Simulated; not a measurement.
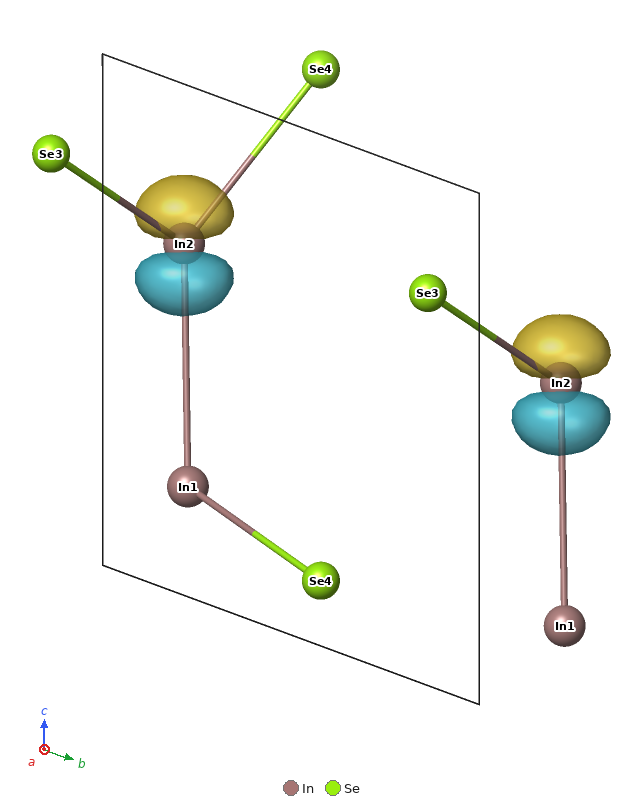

InSe: one atom of the 4-atom cell (and its periodic copies) was moved a little. Density after less density before, yellow at +0.3 and cyan at −0.3 e/Å³, seen along the a axis; cell a = 4.11 Å, b = 4.61 Å, c = 6.22 Å, α = 109.11°, β = 109.30°, γ = 90.00°. The lobes lie largely inside the PAW sphere, where the density is a smoothed one.

Space group C2/m; the calculation finds a residual pressure of about 3 GPa at this fixed cell. Not relaxed before the move (largest force component 0.8 eV/Å).

The calculation used an electronic-structure code, DFT PBE, scalar-relativistic, plane waves, PAW.

### Find the displaced atom and its direction.

In2 moved towards the yellow lobe, upwards in the picture. In the run the shift was 0.05 Å along [1 0 2] in the axes of the cell drawn.

### How much does the computed force on the atom change?

The force on it changes by 0.60 eV/Å along the move, against it: a stiffness of about 12 eV/Å² for this sublattice shift.

Of two timed runs behind this (inputs of 4 atoms), the shorter needed 32 s of wall time and the longer 36 s, on 2 threads of Intel Xeon Platinum 8488C (Sapphire Rapids). The hosts were shared, and the program was a development build.
